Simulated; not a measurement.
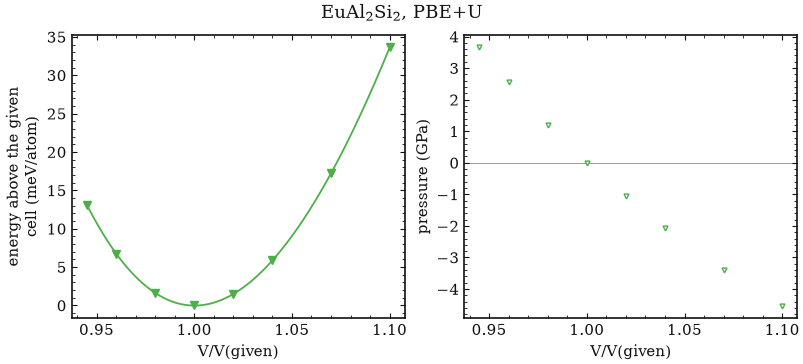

The plot gives the computed energy above the given cell and pressure against V/V(given) for EuAl₂Si₂, space group P-3m1 (No. 164).

Cell as given: a = 4.200 Å, b = 4.200 Å, c = 7.221 Å, α = 90.00°, β = 90.00°, γ = 120.00°; 5 atoms.

Method: plane-wave density functional theory, PAW datasets, Gaussian smearing 0.05 eV: equation of state, the given cell scaled in volume with shape and atoms relaxed at each volume (as far as symmetry leaves them free); third-order Birch-Murnaghan fit. Level: PBE+U, collinear spin. Hubbard U_eff: Eu 6 eV. The state reached is ferromagnetic.

PAW set soft_2; wave cutoff 420 eV; k mesh 8×8×4; symmetry use detected.

V(given) is 22.06 Å³/atom.

Question: Give the fitted equation-of-state parameters.

Answer: A third-order Birch–Murnaghan fit gives V0 = 22.06 Å³/atom, B0 = 57.3 GPa and B′ = 4.0.

Question: Read off the course of the pressure.

Answer: It falls from 3.653 GPa at V/V(given) 0.945 to −4.525 GPa at 1.100, and changes sign near 1.000.

Note: filled bands differ between k-points; not tested for a lower state; state of the open shells carried from another run.

Cost: 8 of the runs behind this (inputs of 5 atoms) needed 14 to 29 s of wall time each (median 18 s), on 4 threads of Arm Neoverse V2. Launch command: `dft run input.yaml --threads 4 --pin off --max-ram 7168MiB --backend cpu --events-out ev --progress --plain --runs-dir out`. The hosts were shared, so the times are rough. The program was a development build.
